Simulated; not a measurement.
```
CELL_PARAMETERS angstrom
4.26350 -4.26350 0.00000
0.00000 4.26350 4.26350
-9.05878 -9.05878 9.05878
ATOMIC_POSITIONS crystal
Rb 0.00000 0.00000 0.00000
Rb 0.66667 0.33333 0.33333
Rb 0.33333 0.66667 0.66667
Rb 0.66667 0.33333 0.08610
Rb 0.00000 0.00000 0.75276
Rb 0.33333 0.66667 0.41943
Rb 0.00000 0.00000 0.24724
Rb 0.66667 0.33333 0.58057
Rb 0.33333 0.66667 0.91390
Sb 0.00000 0.00000 0.50000
Sb 0.33333 0.66667 0.16667
Sb 0.66667 0.33333 0.83333
```

Space group R-3m; a structure from a database of computed crystals, not necessarily the ambient phase; changed on purpose from its base cell (strained and moved within a subgroup).

All numbers below come from DFT PBEsol, scalar-relativistic, plane waves, PAW.

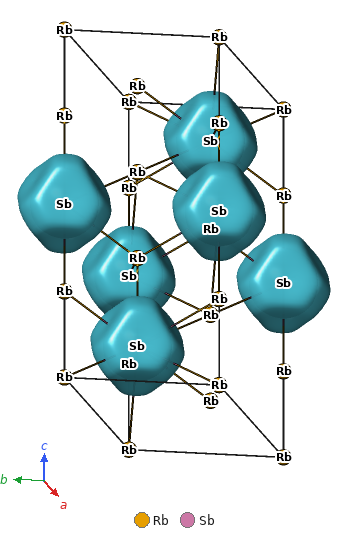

Rb₃Sb. Isosurface of the electron localisation function at 0.65 (cyan), seen at an oblique angle. Core shells and regions of very low density are left out. Sticks mark near contacts.

In a PAW calculation such maps are meaningful between the atoms, not at the nuclei.

Question: What do the ELF domains correspond to?

Answer: The surface consists of three regions wrapped around Sb (the valence shell of each), counted in one cell of 12 atoms. Regions shared between cells count once.

Values along some short contacts:
Rb–Sb (3.70 Å): the ELF peaks at about 0.65 in the valence shell of Sb, 1.4 Å from its nucleus, and drops to about 0.10 between the two atoms; no shared electron pair shows on this line. Rb–Sb (3.97 Å): the ELF peaks at about 0.65 in the valence shell of Sb, 1.5 Å from its nucleus, and drops to about 0.05 between the two atoms: no localised pair shows between them.

Question: Does the calculation make it a metal, or give it a gap?

Answer: It is gapped, with a Kohn–Sham gap of 0.52 eV at the computed k-points (the band edges may lie off the mesh, which would make the gap smaller).

Run time: the PBEsol single point behind this (4 atoms in its input) needed 33 s on one thread (processor not recorded). The command was `dft run input.yaml --threads 1 --pin off --max-ram 1331MiB --backend cpu --events-out ev --progress --plain --runs-dir out`. The program was a development build.
